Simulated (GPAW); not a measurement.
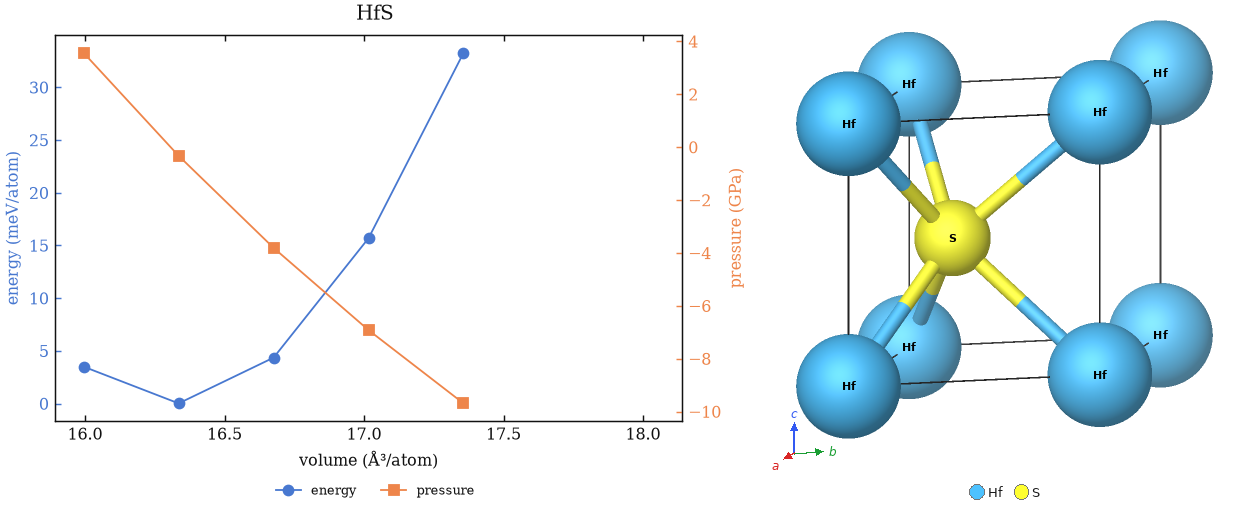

The plot gives the computed energy and pressure against volume for HfS, space group P-6m2 (No. 187). The conventional cell is drawn beside the plot.

Structure:
```
CELL_PARAMETERS angstrom
3.38520 0.00000 0.00000
-1.69260 2.93167 0.00000
0.00000 0.00000 3.42924
ATOMIC_POSITIONS crystal
Hf 0.00000 0.00000 0.00000
S 0.66667 0.33333 0.50000
```

How it was computed, with GPAW 26.7.0: PAW DFT in plane waves, on a grid or in atomic orbitals, no spin polarisation; energies at scaled volumes of the given cell, shape and fractions fixed, counted from the fit's minimum, third-order Birch-Murnaghan fit. Level: LDA.

| setting | value |
| --- | --- |
| k mesh | 7×7×6 |
| occupations | Fermi–Dirac |
| smearing width | 0.05 eV |
| potentials | GPAW PAW data sets (gpaw data 1.2.1) |
| wave cutoff | 600 eV |
| program settings | basis pw |

The points at volume 17.70 Å³/atom and 18.04 Å³/atom are left out of the plot. What values does the calculation give there?

```tsv
volume (Å³/atom)	energy (meV/atom)	pressure (GPa)
17.70	56.41	-12.17
18.04	84.54	-14.38
```

Note: shape and atomic fractions are frozen while scaling, which makes layered, chain and framework solids too stiff.

Time and hardware: the LDA equation of state behind this (2 atoms in its input) needed 58 s on one thread of Arm Neoverse V2. The host was shared with other jobs, which can slow a run.
